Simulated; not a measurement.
CrWN2

The calculation's input:

```
crystal:
  lattice:
    - [1.437917111, 0.8301818311, 5.3648429992]
    - [-1.437917111, 0.8301818311, 5.3648429992]
    - [0.0, -1.6603636622, 5.3648429992]
  atoms:
    - { symbol: W, position: [0.001612, 0.001612, 0.001612] }
    - { symbol: Cr, position: [0.167906, 0.167906, 0.167906], spin: 3.0 }
    - { symbol: "N", position: [0.752632, 0.752632, 0.752632] }
    - { symbol: "N", position: [0.583049, 0.583049, 0.583049] }
hamiltonian:
  xc: r2scan
  pseudopotentials: { kind: paw }
magnetization:
  spin_polarized: true
kpoints:
  mp_grid: { grid: [11, 11, 11] }
scf:
  occupations: { method: fermi_dirac, width: 0.05 }
output:
  forces: true
  stress: true
  eigenvalues: true
  write_density: true
  write_potential: true
  elf: true
  volumetric_format: npy
```

Command:

```sh
dft run input.yaml --threads 2 --pin off --max-ram 5632MiB --backend cpu --events-out ev --progress --plain --runs-dir out
```

Below, planes, directions and counts refer to the conventional cell (a = 2.88 Å, b = 2.88 Å, c = 16.09 Å, α = 90.00°, β = 90.00°, γ = 120.00°).

Space group R3m; a cell that goes back to a database of computed crystals (as listed there, or changed since), not necessarily the ambient phase; not relaxed (largest force 0.7 eV/Å); spin-polarised.

These are results of an electronic-structure code, Kohn-Sham DFT of a periodic cell, r2SCAN, built-in PAW, not measurements.

In a PAW calculation such maps are meaningful between the atoms, not at the nuclei.

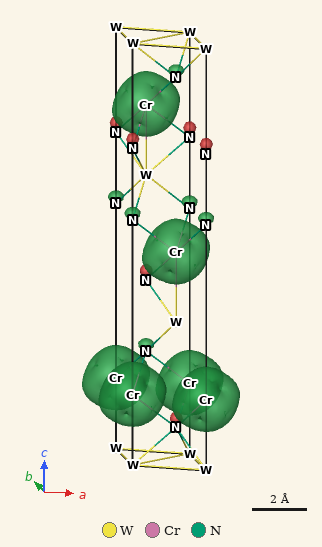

Figure 1. Isosurfaces of the spin density (up minus down) at +0.04 (green) and −0.04 e/Å³ (red), seen slightly off an axis. Sticks mark near contacts.

Describe the spin distribution.

The largest spin moments sit on Cr: +2.4 μB (×3) in one cell of 12 atoms, with smaller moments on other sites: W (up to +0.05 μB): parallel main moments, as the calculation's own cell holds one site of this kind. The cell of the calculation (4 atoms) carries 2.9 μB of net spin moment.

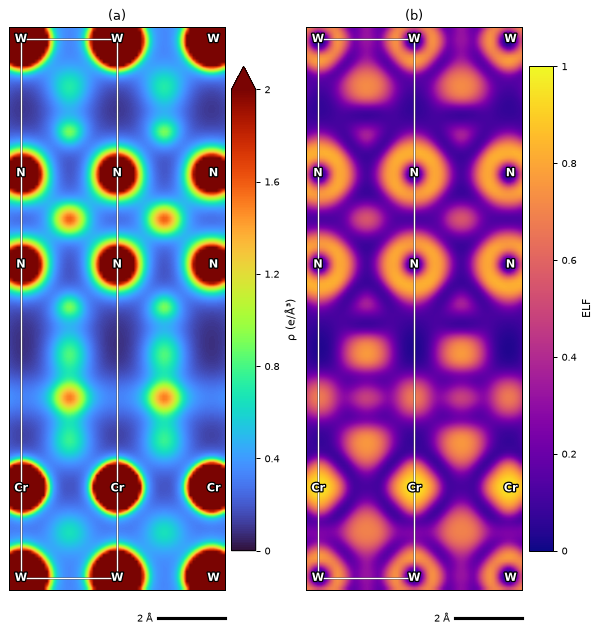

Figure 2. (a) valence charge density (pseudo); (b) electron localisation function on the (010) plane of the conventional cell.

Read the bonding off the picture.

Atoms in the plane: W, Cr and N. Atoms just off the plane (W, 0.8 Å away, Cr, 0.8 Å away and N, 0.8 Å away) can leave unmarked features too. Cr–W (2.68 Å): ρ is about 0.34 e/Å³ halfway; the ELF is about 0.25 at the midpoint; no shared electron pair shows on this line. W–W (2.88 Å): ρ at the midpoint is about 0.35 e/Å³; the ELF is about 0.30 at the midpoint. Between the atoms the lowest density in this plane is 0.08 e/Å³. The features right at W and Cr lie inside the PAW spheres, where the map follows smoothed inner orbitals and isn't to be read closely.

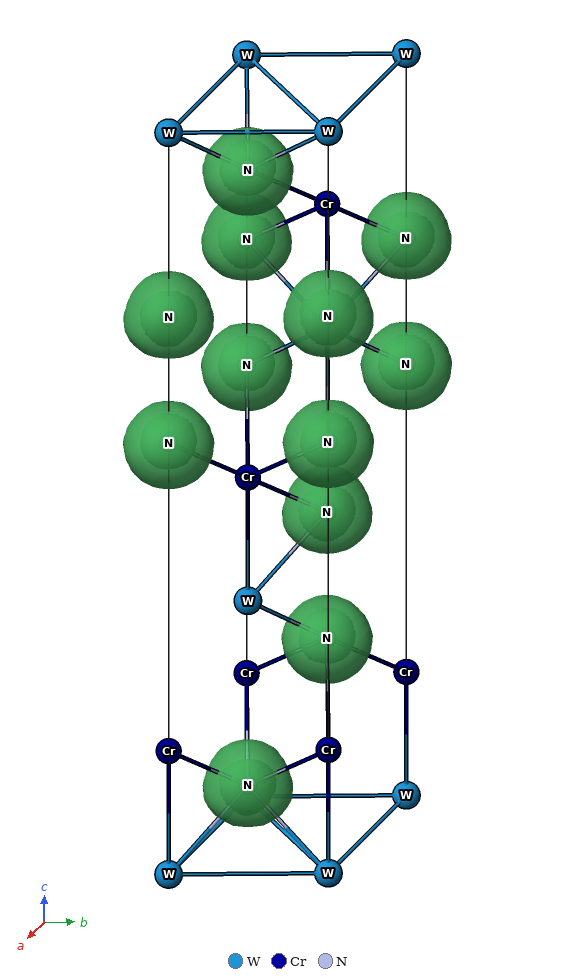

Figure 3. Isosurface of the electron localisation function at 0.75 (green), seen at an oblique angle. Only the valence region is drawn (cores and ρ < 0.01 e/Å³ removed). Sticks mark near contacts.

Describe the localisation domains.

The surface consists of six regions wrapped around N (the valence shell of each), counted in one cell of 12 atoms. Regions shared between cells count once. Profiles from the grid: Cr–N (2.12 Å): the ELF peaks at about 0.80 in the valence shell of N, 0.7 Å from its nucleus, and is about 0.20 at the midpoint: no shared electron pair shows on this line. W–N (2.14 Å): the ELF peaks at about 0.80 in the valence shell of N, 0.6 Å from its nucleus, and is about 0.25 at the midpoint.

Metal or insulator at this level of theory?

It has no gap at the Fermi level in this calculation; for some compounds with open d or f shells that is a failure of the functional, or of the magnetic order tried, and not a property.

Time and hardware: a run of the r2SCAN single point behind this (4 atoms in its input) took 70 s of wall time on 2 threads of AMD EPYC 7R43 (Zen 3), with a peak memory of 0.77 GiB. The host was shared, and the program was a development build.
